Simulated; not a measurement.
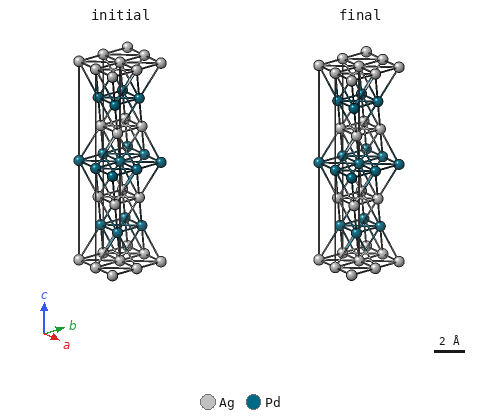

The structure of solid AgPd (set up in R-3m) (coarse preliminary run) before (left) and after (right) a relaxation, at one scale.

A ball-and-stick model of the conventional cell (3 times the calculation's cell), repeated 2 × 2 × 1 with one cell outlined, seen slightly off an axis. Lengths and directions refer to the drawn axes.

These are results of DFT LDA, scalar-relativistic, plane waves, PAW, not measurements.

Input file:
```yaml
crystal:
  lattice:
    - [1.4119428162, 0.815185565, 4.6343553347]
    - [-1.4119428162, 0.815185565, 4.6343553347]
    - [0.0, -1.6303711301, 4.6343553347]
  atoms:
    - { symbol: Ag, position: [0.0, 0.0, 0.0] }
    - { symbol: Pd, position: [0.5, 0.5, 0.5] }
basis:
  ecutwfc: 420
kpoints:
  mp_grid: { grid: [9, 9, 9] }
hamiltonian:
  xc: lda
scf:
  occupations: { method: gaussian, width: 0.1 }
output:
  forces: true
  stress: true
  eigenvalues: true
relax:
  adjacent_minimum: "off"
  f_tol: 0.05
  max_steps: 80
  cell: { stress_tol: 0.5 }
```

What changed between the two?

Answer. After 2 accepted moves (4 points after the start) the energy has fallen by 36.6 meV per atom. All forces vanish by symmetry, so only the cell relaxes. The pressure goes from −10.25 to 0.38 GPa. The line search rejected the trial step at point 1 of the run. At 1 point the geometry stayed and the basis and grid were re-selected for the new cell (energy shift of 0.2 meV per atom at most each time). The atoms keep their places relative to the cell (all moves are under 0.005 Å). The volume changes by −6.8 %, with a = b 2.824 → 2.755 Å (−2.4 %), c 13.903 → 13.615 Å (−2.1 %). Near-neighbour distances that change, for instance: Pd2–Pd2 2.824 → 2.755 Å, Ag1–Ag1 2.824 → 2.755 Å, Ag1–Pd2 2.833 → 2.771 Å. The space group stays R-3m (No. 166). The run took about 16 core-seconds on a shared host.
